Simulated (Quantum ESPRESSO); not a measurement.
## Geometry relaxation, with input and output: AlN (part 2 of 2)

The same run, continued: AlN (P6₃mc, 4 atoms in the cell); Kohn-Sham DFT of a periodic cell, LDA, PseudoDojo 0.4.1 SR LDA standard, no spin polarisation (Quantum ESPRESSO 7.5); cutoff 1142.88 eV, 6×6×4 k-mesh, fermi-dirac of 0.05 eV. The structure derives from an entry of the Crystallography Open Database.

Geometry of the input (Å; fractional positions):
```
3.1130  0.0000  0.0000
-1.5565  2.6959  0.0000
0.0000  0.0000  4.9810
Al 0.6667  0.3333  0.5000
Al 0.3333  0.6667  0.0000
N  0.6667  0.3333  0.8800
N  0.3333  0.6667  0.3800
```

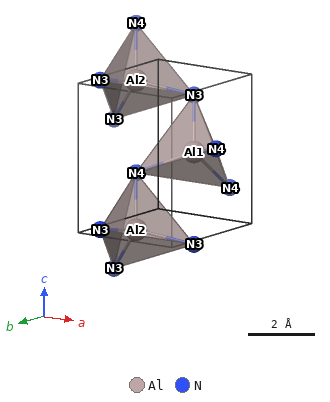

Figure 1. The geometry at step 2 of the log (polyhedral view of the cell of the calculation, seen at an oblique angle; polyhedra are completed across the faces of the cell; atoms are numbered from 1 in the order of the input).

### Log, continued
```
     iteration #  8     ecut=    84.00 Ry     beta= 0.50
     Davidson diagonalization with overlap
     ethr =  4.65E-08,  avg # of iterations =  1.3

     total energy              =     -51.37324251 Ry
     estimated scf accuracy    <       0.00000083 Ry

     iteration #  9     ecut=    84.00 Ry     beta= 0.50
     Davidson diagonalization with overlap
     ethr =  5.18E-09,  avg # of iterations =  2.1

     total energy              =     -51.37324269 Ry
     estimated scf accuracy    <       0.00000002 Ry

     iteration # 10     ecut=    84.00 Ry     beta= 0.50
     Davidson diagonalization with overlap
     ethr =  1.37E-10,  avg # of iterations =  3.8

     total energy              =     -51.37324270 Ry
     estimated scf accuracy    <          1.2E-09 Ry

     iteration # 11     ecut=    84.00 Ry     beta= 0.50
     Davidson diagonalization with overlap
     ethr =  7.44E-12,  avg # of iterations =  2.0

     End of self-consistent calculation

          k = 0.0000 0.0000 0.0781 (  3669 PWs)   bands (ev):

    -8.1327  -6.0977   0.9891   5.9807   5.9807   6.4445   6.5891   6.5891
    11.3333  13.3994  17.1610  17.7691  17.7691  19.2310

          k = 0.0000 0.0000 0.2344 (  3676 PWs)   bands (ev):

    -7.6626  -6.8528   2.4589   4.5648   6.1521   6.1521   6.4041   6.4041
    12.6704  13.4865  16.7848  17.5263  17.8623  17.8624

          k = 0.0000 0.1925 0.0781 (  3679 PWs)   bands (ev):

    -7.7817  -5.8897   1.3659   4.5723   5.1917   5.5922   6.4922   6.5258
    12.3991  14.4382  15.7552  16.4536  18.6170  18.6907

          k = 0.0000 0.1925 0.2344 (  3681 PWs)   bands (ev):

    -7.3347  -6.5763   2.5376   4.0297   5.1309   5.8337   5.8863   6.2047
    13.1435  14.1708  15.6400  16.3458  18.1313  18.6273

          k = 0.0000 0.3849 0.0781 (  3669 PWs)   bands (ev):

    -6.8729  -5.4998   1.9478   2.7819   3.4262   5.0041   5.9748   6.2105
    12.7101  13.3634  15.0320  16.8845  18.1073  18.1851

          k = 0.0000 0.3849 0.2344 (  3671 PWs)   bands (ev):

    -6.5155  -5.9513   1.8270   2.3867   4.5193   5.3140   5.7702   5.8082
    12.3332  13.0610  15.7976  16.6673  17.9551  18.6608

          k = 0.0000-0.5774 0.0781 (  3654 PWs)   bands (ev):

    -6.1347  -5.4664   1.2369   2.4014   3.6667   4.7582   5.2202   6.0623
    12.2175  12.5355  15.3428  16.6391  17.7526  18.8764

          k = 0.0000-0.5774 0.2344 (  3674 PWs)   bands (ev):

    -5.9212  -5.6392   1.0370   1.4854   4.8716   5.0890   5.6218   5.7124
    11.7061  12.4418  15.6953  16.4072  17.9972  18.8231

          k = 0.1667 0.2887 0.0781 (  3675 PWs)   bands (ev):

    -7.1454  -5.5830   1.9967   3.3938   3.5937   5.0096   5.8543   6.2536
    13.4931  14.0999  15.3511  15.8408  17.7227  18.3229

          k = 0.1667 0.2887 0.2344 (  3670 PWs)   bands (ev):

    -6.7542  -6.1180   2.2998   2.9346   4.6628   4.8874   5.4771   6.0095
    13.2900  13.7012  15.9516  16.1092  17.8363  18.2662

          k = 0.1667 0.4811 0.0781 (  3665 PWs)   bands (ev):

    -6.2114  -5.4051   1.7389   2.6058   3.5518   4.0684   5.2008   5.5235
    12.4876  13.8913  15.4092  16.5822  17.5168  18.5428

          k = 0.1667 0.4811 0.2344 (  3660 PWs)   bands (ev):

    -5.9692  -5.6312   1.5212   1.8812   3.8738   4.5191   5.2953   6.0118
    12.6479  13.4192  15.6406  16.3045  17.5378  18.1462

          k = 0.3333 0.5774 0.0781 (  3657 PWs)   bands (ev):

    -5.6046  -5.6046   2.0249   2.7480   2.7480   4.2151   4.7217   4.7217
    11.9723  15.0255  16.0508  16.0508  18.2588  18.2588

          k = 0.3333 0.5774 0.2344 (  3660 PWs)   bands (ev):

    -5.5688  -5.5688   2.0404   2.0404   2.5219   3.3901   5.8080   5.8080
    13.3790  14.6359  14.7922  14.7922  18.4804  18.4804

     the Fermi energy is     9.0946 ev

!    total energy              =     -51.37324270 Ry
     estimated scf accuracy    <          7.4E-12 Ry
     smearing contrib. (-TS)   =       0.00000000 Ry
     internal energy E=F+TS    =     -51.37324270 Ry

     The total energy is F=E-TS. E is the sum of the following terms:
     one-electron contribution =      -2.13670106 Ry
     hartree contribution      =      11.23510402 Ry
     xc contribution           =     -16.98519739 Ry
     ewald contribution        =     -43.48644828 Ry

     convergence has been achieved in  11 iterations

     Forces acting on atoms (cartesian axes, Ry/au):

     atom    1 type  1   force =     0.00000000    0.00000000   -0.00449012
     atom    2 type  1   force =    -0.00000000   -0.00000000   -0.00449012
     atom    3 type  2   force =     0.00000000   -0.00000000    0.00449012
     atom    4 type  2   force =     0.00000000    0.00000000    0.00449012

     Total force =     0.008980     Total SCF correction =     0.000000

     Computing stress (Cartesian axis) and pressure

          total   stress  (Ry/bohr**3)                   (kbar)     P=      -58.51
  -0.00043747   0.00000000   0.00000000          -64.35        0.00        0.00
   0.00000000  -0.00043747   0.00000000            0.00      -64.35        0.00
   0.00000000   0.00000000  -0.00031820            0.00        0.00      -46.81

=------------------------------------------------------------------------------=
   JOB DONE.
=------------------------------------------------------------------------------=
```

### File dynmat_lo.out
```
This program is part of the open-source Quantum ESPRESSO suite
     for quantum simulation of materials; please cite
         "P. Giannozzi et al., J. Phys.:Condens. Matter 21 395502 (2009);
         "P. Giannozzi et al., J. Phys.:Condens. Matter 29 465901 (2017);
         "P. Giannozzi et al., J. Chem. Phys. 152 154105 (2020);
          URL
     in publications or presentations arising from this work. More details at

     Reading Dynamical Matrix from file dyn
     ...Force constants read
     ...epsilon and Z* read
     Acoustic Sum Rule: || Z*(ASR) - Z*(orig)|| =    2.656684E-02
     Acoustic Sum Rule: ||dyn(ASR) - dyn(orig)||=    2.884997E-05

     Polarizability (A^3 units)
     multiply by 0.461082 for Clausius-Mossotti correction
        11.488649   -0.000000    0.000000
        -0.000000   11.488649    0.000000
         0.000000   -0.000000   12.015835

     IR activities are in (D/A)^2/amu units

# mode   [cm-1]    [THz]      IR
    1     -0.00   -0.0000    0.0000
    2      0.00    0.0000    0.0000
    3      0.00    0.0000    0.0000
    4    242.04    7.2561    0.0000
    5    242.04    7.2561    0.0000
    6    538.83   16.1536    0.0000
    7    640.67   19.2069    0.0000
    8    640.67   19.2069    0.0000
    9    654.33   19.6163   31.7561
   10    654.33   19.6163   31.7561
   11    713.18   21.3805    0.0000
   12    869.29   26.0606   35.7558

=------------------------------------------------------------------------------=
   JOB DONE.
=------------------------------------------------------------------------------=
```

### Trajectory as extended XYZ (Å, eV, eV/Å), 4 frames, from step=0 to step=3
```
4
Lattice="3.1130 0.0000 0.0000 -1.5565 2.6959 0.0000 0.0000 0.0000 4.9810" Properties=species:S:1:pos:R:3:forces:R:3 step=0 energy=-698.96857
Al    1.5565    0.8986    2.4905    0.0000   0.0000  -0.1154
Al    0.0000    1.7973    0.0000    0.0000   0.0000  -0.1154
N     1.5565    0.8986    4.3833    0.0000   0.0000   0.1154
N     0.0000    1.7973    1.8928    0.0000   0.0000   0.1154
4
Lattice="3.1130 0.0000 0.0000 -1.5565 2.6959 0.0000 0.0000 0.0000 4.9810" Properties=species:S:1:pos:R:3:forces:R:3 step=1 energy=-698.96938
Al    1.5565    0.8986    2.4881    0.0000   0.0000  -0.0552
Al    0.0000    1.7973   -0.0024    0.0000   0.0000  -0.0552
N     1.5565    0.8986    4.3857    0.0000   0.0000   0.0552
N     0.0000    1.7973    1.8952    0.0000   0.0000   0.0552
4
Lattice="3.1130 0.0000 0.0000 -1.5565 2.6959 0.0000 0.0000 0.0000 4.9810" Properties=species:S:1:pos:R:3:forces:R:3 step=2 energy=-698.96963
Al    1.5565    0.8986    2.4859    0.0000   0.0000  -0.0014
Al    0.0000    1.7973   -0.0046    0.0000   0.0000  -0.0014
N     1.5565    0.8986    4.3878    0.0000   0.0000   0.0014
N     0.0000    1.7973    1.8973    0.0000   0.0000   0.0014
4
Lattice="3.1130 0.0000 0.0000 -1.5565 2.6959 0.0000 0.0000 0.0000 4.9810" Properties=species:S:1:pos:R:3:forces:R:3 step=3 energy=-698.96963
Al    1.5565    0.8986    2.4859    0.0000   0.0000   0.0000
Al    0.0000    1.7973   -0.0046    0.0000   0.0000   0.0000
N     1.5565    0.8986    4.3879    0.0000   0.0000   0.0000
N     0.0000    1.7973    1.8974    0.0000   0.0000   0.0000
```

### Summary

```json
{"quantity": "outcome", "value": "converged"}
{"quantity": "space group (tolerance 0.01 Å)", "value": "P6₃mc (186)"}
{"quantity": "electrons treated", "value": "16"}
{"quantity": "free energy", "value": "−698.9696 eV"}
{"quantity": "Fermi energy", "value": "9.087 eV"}
{"quantity": "gap on the k-point mesh", "value": "4.76 eV"}
{"quantity": "pressure", "value": "−5.89 GPa"}
{"quantity": "final volume", "value": "41.80 Å³"}
{"quantity": "largest force (length of the vector) at the end", "value": "under 0.001 eV/Å"}
{"quantity": "final cell", "value": "a = 3.113 Å, b = 3.113 Å, c = 4.981 Å, α = 90.00°, β = 90.00°, γ = 120.00°"}
{"quantity": "ε∞ (xx, yy, zz)", "value": "4.45, 4.45, 4.61"}
{"quantity": "Born charges (mean of the diagonal)", "value": "N3, N4 (−2.58 e); Al1, Al2 (2.56 e)"}
{"quantity": "hardware", "value": "1 thread of Arm Neoverse V2, 24 GiB of memory available, shared host"}
{"quantity": "wall time", "value": "4.1 min"}
{"quantity": "peak memory", "value": "0.07 GiB"}
```

### Notes

Also noted for this run: SCF correction compared to forces is large. The cell is under a tension of 5.9 GPa at this level, so it is not at its volume of zero pressure.
